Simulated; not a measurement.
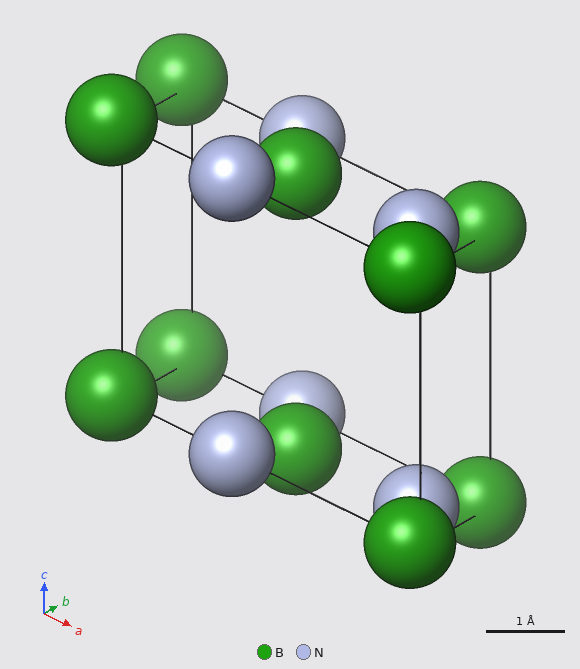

An orthographic spheres-only view of the structure, slightly off an axis. The wireframe shows the conventional unit cell.

Unit-cell dimensions: a = 4.46 Å, b = 2.53 Å, c = 3.66 Å, α = 90.00°, β = 111.30°, γ = 90.00°.

> Work out the formula from the picture.

BN. The cell holds 2 B, 2 N, counting shared atoms by their share.

> Give the crystal system and centring.

Base-centred monoclinic.

> Space group?

Cm (No. 8), with B on 2a and N on 2a.

The initial geometry was a structure listed in the Materials Project. The cell was then strained or its atoms displaced on purpose. It went into a calculation with the program.

At this level of theory the cell isn't at rest (compressed, at 15 GPa and force components up to 4.9 eV/Å), so its distances can differ from those at equilibrium, the more so the softer the solid.

Run time: the PBE single point behind this (2 atoms in its input) took 10 s on one thread (processor not recorded). The program was a development build.
